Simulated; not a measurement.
**Single-point calculation, with input and output: MoS2**

MoS2 (P6₃/mmc, 6 atoms in the cell), computed with DFT LDA+U, scalar-relativistic, plane waves, PAW, Ueff = 2 eV on Mo atom 1 d; Ueff = 2 eV on Mo atom 2 d, spin-polarised.

The structure derives from an entry of the Crystallography Open Database. It belongs to a series of runs on one base structure; here: from atoms, default search. Figures and captions count atoms from 1; the log counts them from 0 in places.

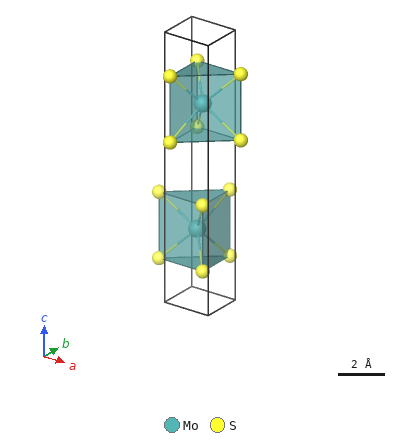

The structure (polyhedral view of the cell of the calculation, seen slightly off an axis; polyhedra are completed across the faces of the cell).

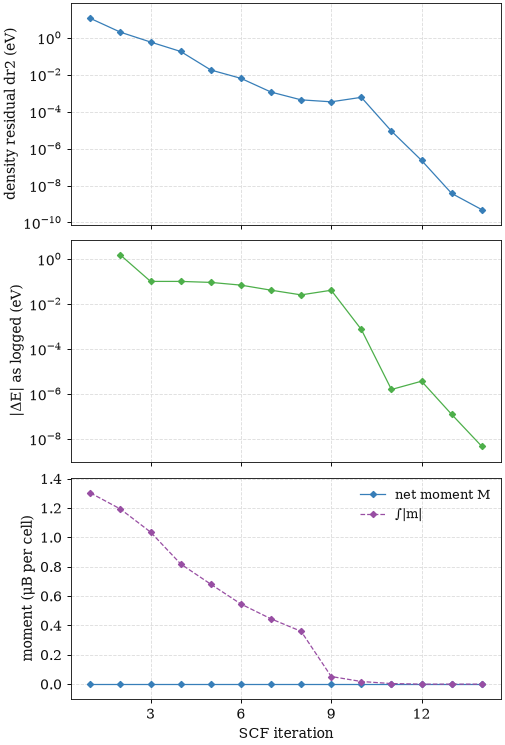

Convergence of the self-consistent field: density residual dr2, size of the energy change and magnetic moment against the SCF iteration. The residual falls almost steadily, with no more than small rises. The net moment stays at 0.0 μB per cell, and ∫|m| falls to zero.

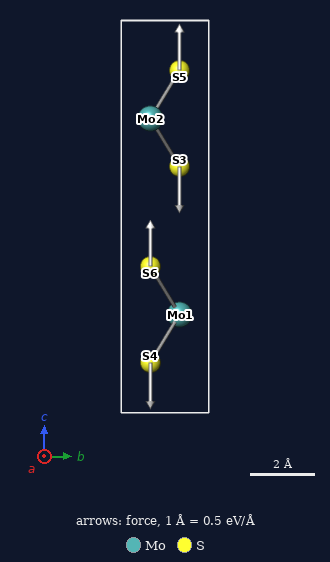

Forces on the atoms as white arrows (ball-and-stick view of the cell of the calculation, along the a axis; atoms are numbered from 1 in the order of the input). The largest act on all 4 S atoms (0.74 eV/Å). The geometry is not a stationary point of this energy.

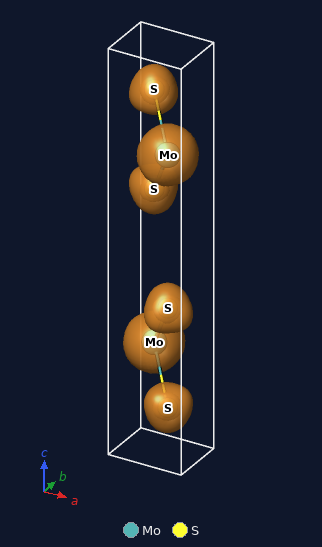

Isosurface of the valence pseudo-density at 1 e/Å³ (orange), seen at an oblique angle. Sticks mark near contacts. The outline is the cell set on symmetry axes. At this value the density breaks into separate islands; it holds about 45 % of the electrons treated as valence (semicore included). It is pinched off along the Mo–S (2.37 Å) contacts. On the grid the lowest density along these lines, outside the cores, is 0.65 e/Å³ (Mo–S, 2.37 Å). In a PAW calculation such maps are meaningful between the atoms, not at the nuclei.

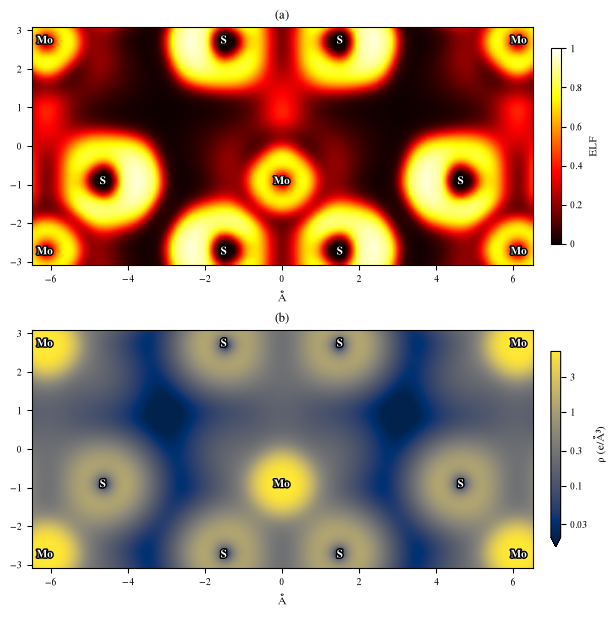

(a) electron localisation function; (b) valence charge density (pseudo) on the (110) plane of the conventional cell. Atoms in the plane: Mo and S. Mo–S (2.37 Å): ρ is about 0.65 e/Å³ halfway; the ELF is about 0.45 at the midpoint. Away from the nuclei the density in this plane falls to 0.01 e/Å³ at its lowest. The strong features right at Mo lie inside the PAW spheres (semicore, d or f shells) and say nothing about bonding.

The input and output of the run follow.

## The input
```yaml
crystal:
  lattice:
    - [3.16100152, 0.0, 0.0]
    - [-1.58050076, 2.73750762, 0.0]
    - [0.0, 0.0, 12.2949997]
  atoms:
    - { symbol: Mo, position: [0.3333333333, 0.6666666667, 0.25], spin: 2.0 }
    - { symbol: Mo, position: [0.6666666667, 0.3333333333, 0.75], spin: -2.0 }
    - { symbol: S, position: [0.3333333333, 0.6666666667, 0.6275] }
    - { symbol: S, position: [0.6666666667, 0.3333333333, 0.1275] }
    - { symbol: S, position: [0.3333333333, 0.6666666667, 0.8725] }
    - { symbol: S, position: [0.6666666667, 0.3333333333, 0.3725] }
basis:
  ecutwfc: 420
  ecutrho_ratio: 4
kpoints:
  mp_grid: { grid: [7, 7, 2] }
hamiltonian:
  xc: lda
  hubbard:
    sites: [{ site: 0, l: d, u_eff: 2.0 }, { site: 1, l: d, u_eff: 2.0 }]
scf:
  occupations: { method: gaussian, width: 0.05 }
output:
  forces: true
  stress: true
  eigenvalues: true
  populations: true
  hubbard: { sites: [{ site: 0, l: d }, { site: 1, l: d }] }
  write_density: true
  write_potential: true
  elf: true
  volumetric_format: npy
magnetization:
  spin_polarized: true
```

Launched with:
```bash
dft run input.yaml --threads 4 --pin off --max-ram 6144MiB --backend cpu --events-out ev --progress --plain --runs-dir out
```

## Log
```
Mo: projections on atomic orbitals take those of the free atom [Ar 3d10] 4s2 4p6 4d5 5s1, of charge +0.00 (hamiltonian.pseudopotentials.projection_atoms); the dataset's partial waves leave at most 6.0e-6 of an orbital's norm unspanned inside its sphere
S: projections on atomic orbitals take those of the free atom [Ne] 3s2 3p4, of charge +0.00 (hamiltonian.pseudopotentials.projection_atoms); the dataset's partial waves leave at most 1.6e-7 of an orbital's norm unspanned inside its sphere
Engine: dft, x86_64-unknown-linux-gnu
Pseudopotentials: kind: paw
Pseudopotential: Mo, paw, valence charge 14, recommended cutoff 420 eV (normal), Mo.paw
Pseudopotential: S, paw, valence charge 6, recommended cutoff 420 eV (normal), S.paw
Functional definition: SPW92
  exchange = slater_x
  correlation = pw_c
Crystal: 6 atoms, lattice volume = 106.392 Å³
Basis set: ecut = 420 eV, 2057 PW (Γ)
Bands: 34, of which v1, the nominal top of the filled ones, is band 26 counted from 1 (25 counted from 0)
Symmetry: 12 space group operations
Space group: P-6m2 (ITA 187), of the structure as read, at distance tolerance 4.7e-5 Å
Magnetic group: BNS 194.267 (UNI 1497), of the structure as read, at distance tolerance 4.7e-5 Å
k-points: 16 of 98 (time reversal used)
Non-local potential: Mo, projectors of the file, l = 0: 3, l = 1: 2, l = 2: 2, l = 3: 1
Non-local potential: S, projectors of the file, l = 0: 2, l = 1: 2, l = 2: 2
PAW form: soft (Blöchl's): semilocal exchange-correlation on the pseudo side does not see the compensation charge
PAW frozen core: Mo, regenerated for the run's functional, and the local potential with it (the file was generated under x = pbe(κ = 0.804, μ = 0.2195149727645171), c = pbe(β = 0.06672455060314922))
PAW frozen core: S, regenerated for the run's functional, and the local potential with it (the file was generated under x = pbe(κ = 0.804, μ = 0.2195149727645171), c = pbe(β = 0.06672455060314922))
PAW one-centre angular grid: Mo, 590 points (default); XC on 64 Gauss nodes
PAW one-centre angular grid: S, 110 points (default); XC on 64 Gauss nodes
Initial density: superposition of atomic densities (chi_scale 0.1, normalization cell)
Starting moments: Σ|m| = 4 μB on 2 of 6 sites
Starting magnetic order: antiferromagnet; an inversion exchanges its spin sublattices: spin-degenerate at every k-point
Initial wavefunctions: pseudopotential atomic-orbital guess
Functional: x = slater, c = lda
SCF iter   1: F=—  HF=-13165.965520 eV  |F-HF|=—  |Δ(HF+E_count)|=         —  Δρ=6.79e-2 (↑6.79e-2 ↓6.79e-2)  dr2=1.12e1  dr2_m=2.70e0  M=0.000 μB ∫|m|=1.303 μB  β_m=0.30  ethr=3.10e-3  ⟨swp⟩=7.2  Hψ=5035  notcnv=0
preconditioner: auto → Resta (q_TF=auto, 2.421 Å⁻¹)  ε∞=6.6  [insulator: Δε(μ)=0.238 eV  Ē_g=9.148 eV  σ=0.050 eV  W_gap=1.00  n_scr=26 (ndim 8)  ℏωp=21.6 eV  f_vac=0.004  D(μ)=0.01/eV (n_scr^D=0)  ε∞_Penn≈6.6]
spin=Collinear: Resta preconditioning applied to the charge; magnetization (m = ρ↑ − ρ↓) channel mixes plain (no charge-response kernel on spin).
SCF iter   2: F=—  HF=-13164.467305 eV  |F-HF|=—  |Δ(HF+E_count)|=    1.50e0  Δρ=4.30e-2 (↑4.30e-2 ↓4.30e-2)  dr2=2.00e0  dr2_m=1.37e0  M=-0.000 μB ∫|m|=1.193 μB  β_m=0.30  ethr=3.10e-3  ⟨swp⟩=3.0  Hψ=2344  notcnv=0  defer=42
SCF iter   3: F=—  HF=-13164.365931 eV  |F-HF|=—  |Δ(HF+E_count)|=   1.01e-1  Δρ=2.88e-2 (↑2.88e-2 ↓2.88e-2)  dr2=5.87e-1  dr2_m=7.17e-1  M=-0.000 μB ∫|m|=1.036 μB  β_m=0.30  ethr=3.10e-3  ⟨swp⟩=2.2  Hψ=1870  notcnv=0  defer=60
SCF iter   4: F=—  HF=-13164.467031 eV  |F-HF|=—  |Δ(HF+E_count)|=   1.01e-1  Δρ=2.11e-2 (↑2.11e-2 ↓2.11e-2)  dr2=1.81e-1  dr2_m=4.10e-1  M=0.000 μB ∫|m|=0.819 μB  β_m=0.30  ethr=1.13e-3  ⟨swp⟩=2.9  Hψ=1780  notcnv=0  defer=66
SCF iter   5: F=—  HF=-13164.558191 eV  |F-HF|=—  |Δ(HF+E_count)|=   9.12e-2  Δρ=1.54e-2 (↑1.54e-2 ↓1.54e-2)  dr2=1.80e-2  dr2_m=2.28e-1  M=0.000 μB ∫|m|=0.681 μB  β_m=0.30  ethr=3.48e-4  ⟨swp⟩=2.6  Hψ=1778  notcnv=0  defer=72
SCF iter   6: F=—  HF=-13164.627186 eV  |F-HF|=—  |Δ(HF+E_count)|=   6.90e-2  Δρ=1.18e-2 (↑1.18e-2 ↓1.18e-2)  dr2=6.36e-3  dr2_m=1.34e-1  M=0.000 μB ∫|m|=0.546 μB  β_m=0.30  ethr=3.46e-5  ⟨swp⟩=2.1  Hψ=1782  notcnv=0  defer=76
SCF iter   7: F=—  HF=-13164.668301 eV  |F-HF|=—  |Δ(HF+E_count)|=   4.11e-2  Δρ=8.96e-3 (↑8.96e-3 ↓8.96e-3)  dr2=1.15e-3  dr2_m=7.82e-2  M=0.000 μB ∫|m|=0.445 μB  β_m=0.30  ethr=1.22e-5  ⟨swp⟩=2.0  Hψ=1626  notcnv=0  defer=82
Mixer restart at iter 7: flushing history
spin-set hold released at iteration 7 (site moments contracting): the magnetisation degrees of freedom join the quasi-Newton model from the next iteration; the mixer history was flushed
SCF iter   8: F=—  HF=-13164.693667 eV  |F-HF|=—  |Δ(HF+E_count)|=   2.54e-2  Δρ=6.92e-3 (↑6.92e-3 ↓6.92e-3)  dr2=4.35e-4  dr2_m=4.66e-2  M=0.000 μB ∫|m|=0.360 μB  β_m=0.65  ethr=2.21e-6  ⟨swp⟩=2.0  Hψ=1530  notcnv=0  defer=82
SCF iter   9: F=—  HF=-13164.734495 eV  |F-HF|=—  |Δ(HF+E_count)|=   4.08e-2  Δρ=7.93e-4 (↑7.93e-4 ↓7.93e-4)  dr2=3.41e-4  dr2_m=5.80e-4  M=0.000 μB ∫|m|=0.052 μB  β_m=0.80  ethr=8.36e-7  ⟨swp⟩=3.0  Hψ=2530  notcnv=0  defer=82
SCF iter  10: F=—  HF=-13164.735230 eV  |F-HF|=—  |Δ(HF+E_count)|=   7.35e-4  Δρ=3.60e-4 (↑3.60e-4 ↓3.60e-4)  dr2=5.96e-4  dr2_m=6.48e-5  M=0.000 μB ∫|m|=0.018 μB  β_m=0.77  ethr=6.57e-7  ⟨swp⟩=2.0  Hψ=1932  notcnv=0  defer=82
SCF iter  11: F=—  HF=-13164.735229 eV  |F-HF|=—  |Δ(HF+E_count)|=   1.57e-6  Δρ=6.39e-5 (↑6.38e-5 ↓6.39e-5)  dr2=8.84e-6  dr2_m=3.07e-6  M=0.000 μB ∫|m|=0.004 μB  β_m=0.85  ethr=6.57e-7  ⟨swp⟩=2.2  Hψ=1582  notcnv=0  defer=82
SCF iter  12: F=—  HF=-13164.735232 eV  |F-HF|=—  |Δ(HF+E_count)|=   3.67e-6  Δρ=9.50e-6 (↑9.50e-6 ↓9.50e-6)  dr2=2.30e-7  dr2_m=5.91e-8  M=0.000 μB ∫|m|=0.000 μB  β_m=0.92  ethr=1.70e-8  ⟨swp⟩=2.0  Hψ=1552  notcnv=0  defer=88
iter 13 did not close the SCF: its close was put off for a magnetic moment that had not settled (scf_convergence_deferred on its scf_iter line)
SCF iter  13: F=-13164.735233 eV  HF=-13164.735233 eV  |F-HF|=2.77e-9  |Δ(HF+E_count)|=   1.23e-7  Δρ=1.54e-6 (↑1.54e-6 ↓1.54e-6)  dr2=3.75e-9  dr2_m=1.64e-9  M=0.000 μB ∫|m|=0.000 μB  β_m=0.96  ethr=1.92e-10  ⟨swp⟩=15.0  Hψ=7598  notcnv=0
SCF iter  14: F=-13164.735233 eV  HF=-13164.735233 eV  |F-HF|=2.69e-10  |Δ(HF+E_count)|=   4.67e-9  Δρ=3.19e-7 (↑3.19e-7 ↓3.16e-7)  dr2=4.97e-10  dr2_m=2.40e-11  M=0.000 μB ∫|m|=0.000 μB  ethr=7.21e-12  ⟨swp⟩=5.0  Hψ=5777  notcnv=0
SCF 1 converged in 14 iterations: F = -13164.735233 eV  dr2 = 4.97e-10
  greatest PAW one-centre occupation: 0.999 electrons in one spin orbital (limit 2), on the Mo atom at site 0 (counted from 0), in its partial waves of l = 0
WARN: the starting moments were not kept: the SCF closed with an absolute magnetisation of 5.7e-6 μB, where they sum to 4 μB in size (2 sites). That is at most 0.1 of that sum. Measured as dr2_m measures the in/out step, that magnetisation stands 4.7e-12 eV from none, at or under the dr2_threshold of 1.0e-7 eV: it is no larger than a step whose dr2_m would equal this threshold. The system may hold no moment; this SCF shows only that its start led to no more than that. To try another start: raise the starting moments (crystal.atoms[].spin, magnetization.per_species, magnetization.initial_magnetization, or on a non-collinear deck that types none of these the spinor_matrix: blocks that start its atoms; where the total moment is fixed, keep their sum and leave initial_magnetization as it is; typed ones take the place of any that the run laid by itself, positive ones on a crystal's lanthanoids without a Hubbard term where scf.initial_density.shell_occupations: [] is typed) or, if the notice of its spin-set hold's release reads "site moments contracting" or "site moments show no strong build", lengthen the hold (scf.mixing.spin_hold: { on: { confirm: 4 } }). Each may lead to a state that holds a moment. A second SCF, from the converged charge density, with the starting moments and any scf.initial_density.shell_occupations laid on it anew, would have followed, and was not run: the deck does not ask for one (magnetization.retry_lost_moments is false, the default). To let it run, set magnetization.retry_lost_moments: true and run the deck again, where that key's refused combinations let it; where memory then withholds it, that run's warning says so.
SCF converged after 14 iterations
Magnetization: 0.0000 μB (26.0000 up, 26.0000 down)
Absolute magnetization: 0.0000 μB (∫|ρ↑−ρ↓|, with the PAW one-centre terms)
Spin contamination: 0.0000 ħ² per cell (⟨S²⟩ above its minimum at these occupations)
Per-site moments (μB) at R_I (Å): [(2.241547211093868e-7, 0.9760741621119455), (-2.225545808797814e-7, 0.9760741621119459), (3.733413730792757e-8, 0.9760741621119459), (-3.80719977430366e-8, 0.9760741621119455), (3.733413744986428e-8, 0.9760741621119459), (-3.807199786275301e-8, 0.9760741621119455)]
Free energy (F): -13164.735233 eV
Harris-Foulkes:  -13164.735233 eV  (|F-HF|=2.69e-10)
Internal energy: -13164.735233 eV  (E = F + TS)
E sigma→0 (E₀):  -13164.735233 eV
Fermi energy:    11.311178 eV
--- Per-component energies (eV) ---
  E_band       = -322.298548
  E_kinetic    = 1320.645992
  E_local      = -4096.560016  (includes V_loc(G=0)·N_el)
  E_nonlocal   = 413.064958
  E_hartree    = 1585.683310
  E_xc         = -753.978472
  E_vxc        = -813.589078  (∫ρ·V_xc dr)
  E_hubbard    = 4.949924  (on-site DFT+U / exact-exchange correction)
  E_vhub       = -0.575078  (the Hubbard potential's part of the band-sum identity)
  E_paw        = -8453.988089  (= ΣΔE_a)
  E_vpaw       = -316.650404  (= ΣTr[D̂ρ^β])
  E_aug_tail   = 0.000033  (compensation charges beyond the density's cutoff)
  E_ewald      = -3186.111296
  E_core_change = 1.558423  (= ΣΔE_core)
  E_smearing   = -0.000000  (= −TS)
  E_closure    = -0.000000  (closes the sum)
  Σ components = -13164.735233   (vs F -13164.735233, Δ=0.00e0)
--- Forces (eV/Å), atoms counted from 1 ---
  atom   1  Mo     0.00000000    -0.00000000     0.00000000
  atom   2  Mo     0.00000000     0.00000000     0.00000000
  atom   3  S      0.00000000     0.00000000    -0.73898431
  atom   4  S      0.00000000    -0.00000000    -0.73898456
  atom   5  S      0.00000000     0.00000000     0.73898431
  atom   6  S      0.00000000    -0.00000000     0.73898456
  max |Σ_I F_I| component: 3.24e-17 eV/Å
--- Stress (GPa, compression-positive) ---
       -1.307399      -0.000000       0.000000
        0.000000      -1.307399       0.000000
        0.000000       0.000000       5.558355
  P = ⅓ Tr σ = 0.9812 GPa (9.812 kbar)
--- Band table (eV; the first three rows and the last of 32) ---
  k-point 0 ↑: bands = ["-50.5684", "-50.5683", "-24.7995", "-24.7994", "-24.5833", "-24.5833", "-24.5833", "-24.5833", "-4.3442", "-4.1320", "-2.8861", "-2.5029", "3.6736", "4.5895", "7.0804", "7.0804", "7.0895", "7.0895", "7.4169", "8.3631", "8.3631", "8.3994", "8.3994", "9.6387", "9.6481", "10.8521", "12.9232", "12.9232", "12.9373", "12.9373", "13.2250", "13.2250", "13.3747", "13.3747"]
  k-point 1 ↑: bands = ["-50.5683", "-50.5683", "-24.7994", "-24.7994", "-24.5833", "-24.5833", "-24.5833", "-24.5833", "-4.2493", "-4.2493", "-2.6861", "-2.6861", "4.0749", "4.0749", "7.0849", "7.0849", "7.0849", "7.0849", "8.2659", "8.2659", "8.3812", "8.3812", "8.3812", "8.3812", "10.5711", "10.5711", "12.9267", "12.9267", "12.9267", "12.9267", "13.3030", "13.3030", "13.3030", "13.3030"]
  k-point 2 ↑: bands = ["-50.5601", "-50.5600", "-24.7831", "-24.7830", "-24.6650", "-24.6650", "-24.6017", "-24.6017", "-4.0320", "-3.8237", "-2.7573", "-2.4102", "4.0013", "4.8912", "6.5118", "6.5482", "6.7462", "7.4064", "7.4271", "7.5129", "7.9186", "7.9642", "8.6979", "9.6057", "9.7836", "10.2252", "12.5359", "12.6799", "12.8601", "12.8779", "13.0107", "13.0497", "13.4054", "13.4956"]
  k-point 15 ↓: bands = ["-50.5212", "-50.5212", "-24.9270", "-24.9270", "-24.8061", "-24.8061", "-24.7046", "-24.7046", "-2.1029", "-2.1029", "-1.8992", "-1.8992", "4.5405", "4.5405", "4.8712", "4.8712", "6.1642", "6.1642", "6.4496", "6.4496", "7.1387", "7.1387", "8.2505", "8.2505", "9.6638", "9.6638", "11.8262", "11.8262", "13.1847", "13.1847", "13.5864", "13.5864", "15.0612", "15.0612"]
Occupation matrices written to [file]
--- Löwdin populations: 6 sites ---
  site symbol       q [e]    m [muB]
     0     Mo     13.7372     0.0000
     1     Mo     13.7372    -0.0000
     2      S      6.0272     0.0000
     3      S      6.0272    -0.0000
     4      S      6.0272     0.0000
     5      S      6.0272    -0.0000
  spilling = 0.008019 (of n_electrons = 52.000000)
--- Occupation matrices: 2 shells (run DFT+U table (all-electron-ortho-atomic); ε = 5.95e-4) ---
  Mo0 d_4D: site group D3h (-6m2)
  Mo0 d_4D up     Tr n = 2.6187  λ = 0.477 0.477 0.535 0.535 0.595  [2× xz 0.50 E''(1.00) | 2× x2-y2 0.50 E'(1.00) | z2 1.00 A1'(1.00)]
  Mo0 d_4D dn     Tr n = 2.6187  λ = 0.477 0.477 0.535 0.535 0.595  [2× xz 0.50 E''(1.00) | 2× x2-y2 0.50 E'(1.00) | z2 1.00 A1'(1.00)]
  Mo1 d_4D: site group D3h (-6m2)
  Mo1 d_4D up     Tr n = 2.6187  λ = 0.477 0.477 0.535 0.535 0.595  [2× xz 0.50 E''(1.00) | 2× x2-y2 0.50 E'(1.00) | z2 1.00 A1'(1.00)]
  Mo1 d_4D dn     Tr n = 2.6187  λ = 0.477 0.477 0.535 0.535 0.595  [2× xz 0.50 E''(1.00) | 2× x2-y2 0.50 E'(1.00) | z2 1.00 A1'(1.00)]
  Tr n, λ and their labels are of the run-group-symmetrised matrices; stabiliser: 48 of 48 elements of G0×{1,Θ} (closed), max defect 3.0e-6 at τ = 1.3e-4
```

## Summary

```json
{"quantity": "outcome", "value": "converged"}
{"quantity": "space group (tolerance 0.01 Å)", "value": "P6₃/mmc (194)"}
{"quantity": "electrons treated", "value": "52"}
{"quantity": "free energy", "value": "−13164.7352 eV"}
{"quantity": "Fermi energy", "value": "11.311 eV"}
{"quantity": "gap on the k-point mesh", "value": "0.92 eV"}
{"quantity": "net moment of the cell", "value": "0.00 μB"}
{"quantity": "integrated absolute moment", "value": "0.00 μB"}
{"quantity": "pressure", "value": "0.98 GPa"}
{"quantity": "largest force (length of the vector)", "value": "0.739 eV/Å"}
{"quantity": "hardware", "value": "4 threads of Intel Xeon (Sapphire Rapids), 16 GiB of memory available, shared host"}
{"quantity": "wall time", "value": "11 s (CPU time 40 s)"}
{"quantity": "peak memory", "value": "0.55 GiB"}
```

The program warns: starting moments were lost or changed.
